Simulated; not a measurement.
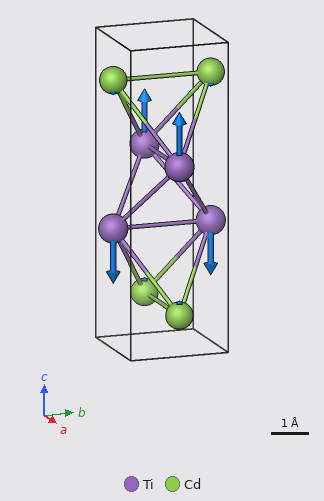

Normal modes of crystalline TiCd at 0.98 times its rest volume, space group P4/nmm (No. 129), at the zone centre. The optical levels lie at 69 (×2), 108 (×2), 129, 161, 181 (×2), 274 cm⁻¹. One mode is drawn. Displacements are drawn as blue arrows; their common scale and sign are arbitrary. The picture is a ball-and-stick view of the cell of the calculation, seen slightly off an axis.

Theory: DFT PBEsol, scalar-relativistic, plane waves, PAW. (plane-wave cutoff 420 eV; k-point mesh 14 × 14 × 6; occupations fermi dirac; smearing width 0.15 eV; no spin polarisation)

The frequencies depend somewhat on the k-mesh and the smearing.

> To which level does it belong?

The level at 274 cm⁻¹. This is the A₁g mode, the highest optical level, Raman-active by symmetry. All motion is along c; atoms of one kind move against one another, with no net shift of any sublattice; the kinetic energy is shared as Ti 98 %, Cd 2 %.

The PBEsol phonon run behind this took 5 min of wall time on one thread of Arm Neoverse V2, with a peak memory of 2.1 GiB. Launch command: `dft run input.yaml --threads 1 --pin off --max-ram 3072MiB --backend cpu --events-out ev --progress --plain --runs-dir out`. The host was shared with other jobs. The program was a development build.
